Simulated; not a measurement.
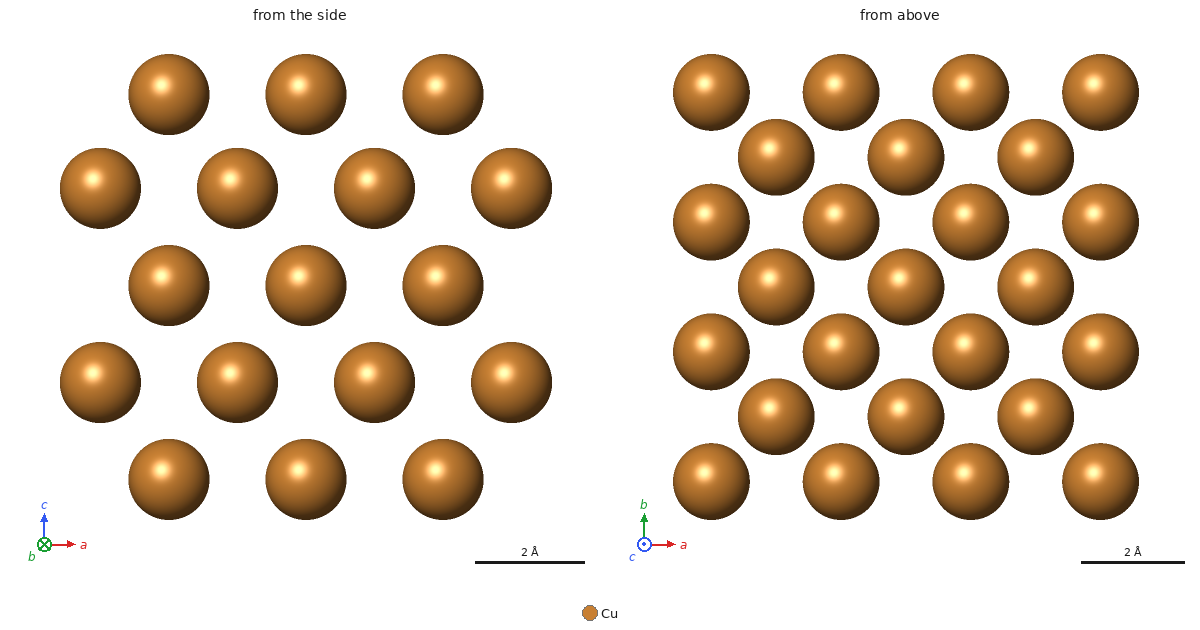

A spheres-only picture of a periodic slab, seen from the side and from above. The surface normal points up in side views; the vacuum is left out. 3×3 cells are drawn in the plane, with atoms at the edges repeated.

The cell holds 5 Cu. The slab was cut from bulk Cu (Fm-3m).

Read the thickness off the scale bar.

Answer. About 7 Å from the lowest to the highest atom.

What layers make up the slab, from top to bottom?

Answer. Five planes: Cu / Cu / Cu / Cu / Cu.

Index the surface.

Answer. (1 0 0).

Electronic-structure method: unnamed code, DFT PBEsol, scalar-relativistic, plane waves, PAW. Parameters: a kinetic-energy cutoff of 420 eV, an 11×11×1 grid in reciprocal space, Gaussian smearing of 0.1 eV, no spin polarisation.

How much energy takes an electron from the Fermi level to the vacuum on each side?

Answer. 4.63 eV at the top and 4.65 eV at the bottom.

Origin of the cell: a structure based on an entry of the Crystallography Open Database, from which, or from its relaxed cell, a slab was cut. The atoms were relaxed in a fixed cell with the program, DFT PBEsol, scalar-relativistic, plane waves, PAW, but for two held in place.

A run of the PBEsol relaxation behind this (5 atoms in its input) took 2.1 min of wall time on one thread of AMD EPYC 7R43 (Zen 3), with a peak memory of 0.5 GiB. Launch command: `dft run input.yaml --threads 1 --pin off --max-ram 2560MiB --backend cpu --events-out ev --progress --plain --runs-dir out`. The host was shared, and the program was a development build.
